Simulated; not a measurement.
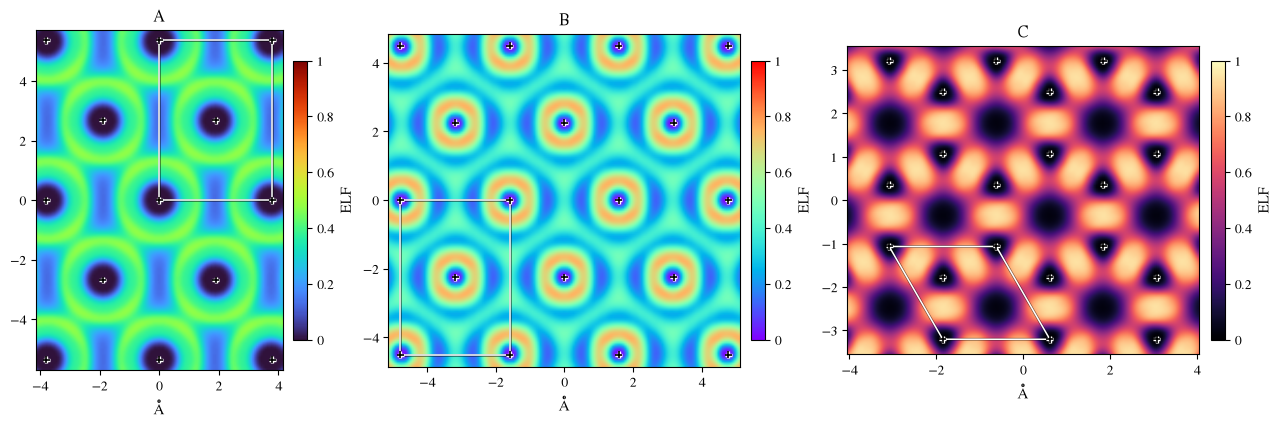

The ELF of 3 systems, each on a plane through atoms (crosses mark nuclei in the plane).

Method: DFT PBE, scalar-relativistic, plane waves, PAW.

System 1: W, the (011) plane of the conventional cell. Space group Im-3m; a cell that goes back to a database of computed crystals (as listed there, or changed since), not necessarily the ambient phase.

System 2: Sb, the (101) plane of the conventional cell. Space group Im-3m; computed without spin polarisation.

```
CELL_PARAMETERS angstrom
3.79287 0.00000 0.00000
0.00000 3.79287 0.00000
0.00000 0.00000 3.79287
ATOMIC_POSITIONS crystal
Sb 0.00000 0.00000 0.00000
Sb 0.50000 0.50000 0.50000
```

System 3: C, the (001) plane of the conventional cell. Space group R-3m.

Match each panel to its system.

Answer. Panel A is system 2, Sb: the plane holds Sb. Sb–Sb (3.28 Å): the ELF is about 0.40 at the midpoint. Panel B is system 1, W: the plane holds W. W–W (2.76 Å): the ELF is about 0.40 at the midpoint. Panel C is system 3, C: the plane holds C. C–C (1.42 Å): the ELF peaks at about 0.95 between the atoms.

Time and hardware: 3 timed runs behind this (PBE cell relaxation) needed 3.4 s to 15 min of wall time each, on one thread of Arm Neoverse V2 or Intel Xeon 6975P-C (Granite Rapids). The hosts were shared, so the times are rough. The program was a development build.
